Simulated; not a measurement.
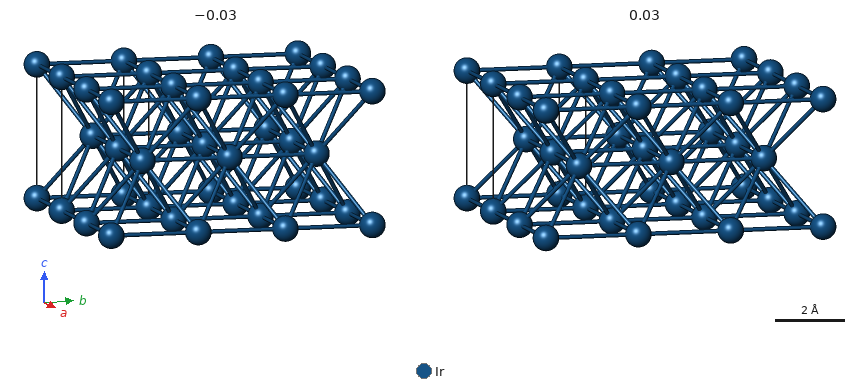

A crystal of Ir (set up in Fm-3m), under biaxial strain in the a–b plane (c relaxed, atoms fixed by symmetry), with energies (extrapolated to zero smearing) counted from the relaxed crystal, which is the row at zero; the cubic crystal is set up in a tetragonal cell with a = a(cubic)/√2 and c = a(cubic). The picture shows the first and the last member. The picture is a ball-and-stick view of the cell of the calculation, repeated 3 × 3 × 1 with one cell outlined, seen slightly off an axis.

Computed with an electronic-structure code: DFT PBEsol, scalar-relativistic, plane waves, PAW. (plane-wave cutoff 420 eV; k-point mesh 20 × 20 × 14; occupations gaussian; smearing width 0.1 eV; no spin polarisation; force threshold 0.008 eV/Å)

| strain | energy (meV/atom) | a (Å) | c (Å) |
| --- | --- | --- | --- |
| −0.03 | 60.69 | 2.627 | 3.926 |
| −0.02 | 26.14 | 2.654 | 3.893 |
| −0.01 | 6.28 | 2.681 | 3.861 |
| 0.0 | 0.00 | 2.708 | 3.830 |
| 0.01 | 6.16 | 2.735 | 3.801 |
| 0.02 | ? | ? | ? |
| 0.03 | 50.83 | 2.790 | 3.742 |

### One row is withheld. What does the calculation give there?

A parabola through three neighbouring rows (0.0, 0.01, 0.03) gives, with Lagrange weights, (−0.3333)(0.00) + (1.0000)(6.16) + (0.3333)(50.83) = 23.10 meV/atom. The calculation gives 23.52 meV/atom (a = 2.762 Å, c = 3.771 Å). The estimate is 0.42 meV/atom too low. From the first member to the last: Ir–Ir 2.627 → 2.790 Å, Ir–Ir 2.703 → 2.719 Å.

The whole series:

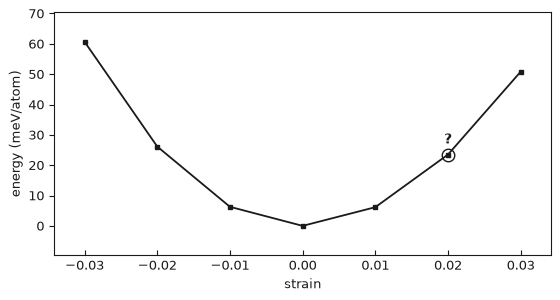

Whether another phase lies lower wasn't checked.

Wall-clock times with 2 atoms in the input, where recorded: PBEsol single point, 11 s on one thread of Arm Neoverse V2; PBEsol cell relaxation (6 runs), 31 to 40 s each on one thread of Intel Xeon 6975P-C (Granite Rapids). Launch command: `dft run input.yaml --threads 1 --pin off --max-ram 2560MiB --backend cpu --events-out ev --progress --plain --runs-dir out`. The times give a sense of scale, and aren't a controlled comparison. The hosts were shared with other jobs. The program was a development build.
